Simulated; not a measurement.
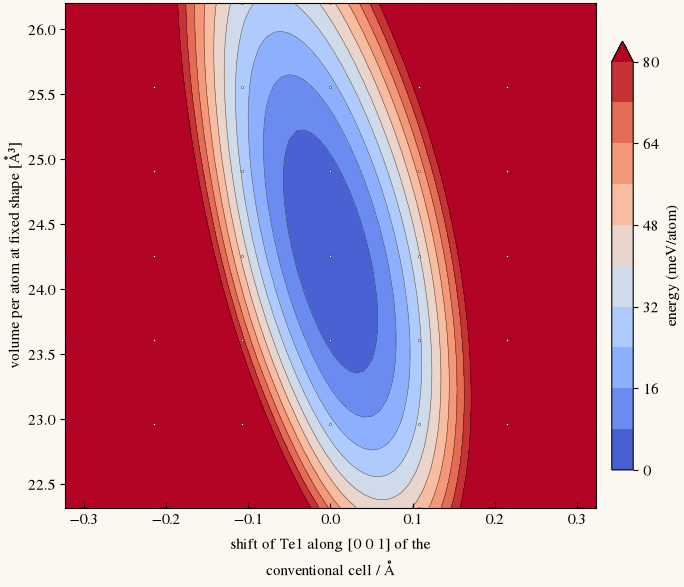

Te₂Pt (P-3m1, No. 164; 3 atoms in the cell). 
- The energy is mapped over a free internal coordinate and the cell.
- Coordinates scanned: (1) shift of Te1 along [0 0 1] of the conventional cell, Cartesian (0 0 1), its symmetry partners moved as symmetry demands (measured in the relaxed cell); (2) volume per atom at fixed shape.
- Nothing is relaxed (all other coordinates fixed).
- The scan uses a 7 × 7 grid.
- Points are written as (first, second).
- Energies are in meV/atom, from the lowest grid point.
- Level of theory: DFT PBEsol, scalar-relativistic, plane waves, PAW. Settings: cutoff 420 eV, k-mesh 12×12×8 in the order of the run's cell vectors, gaussian smearing 0.15 eV, no spin polarisation.

The picture shows filled contours, dots at the grid points, one colour for all values above the top of the scale. Between grid points the surface is interpolated.

### Estimate the position of the minimum and the force constants in these coordinates.

The interpolated minimum is at the first coordinate ≈ 0.000 Å, volume per atom at fixed shape ≈ 24.26 Å³. The curvatures there are about 22 eV/Å² and 0.084 eV/(Å³)², with a cross term of about 0.77 eV/(Å·Å³) (per cell of 3 atoms). Round the minimum the valley is strongly tilted: raising the first coordinate shifts the best value of volume per atom at fixed shape downwards (coupling k₁₂/√(k₁₁k₂₂) about 0.6).

PAW datasets: the set soft_1.

Timing: the run behind this (3 atoms in its input) took 4.3 min of wall time on one thread of AMD EPYC 9R45 (Zen 5). Command: `dft run input.yaml --threads 1 --pin off --max-ram 2048MiB --backend cpu --events-out ev --progress --plain --runs-dir out`. The host was shared, and the program was a development build.
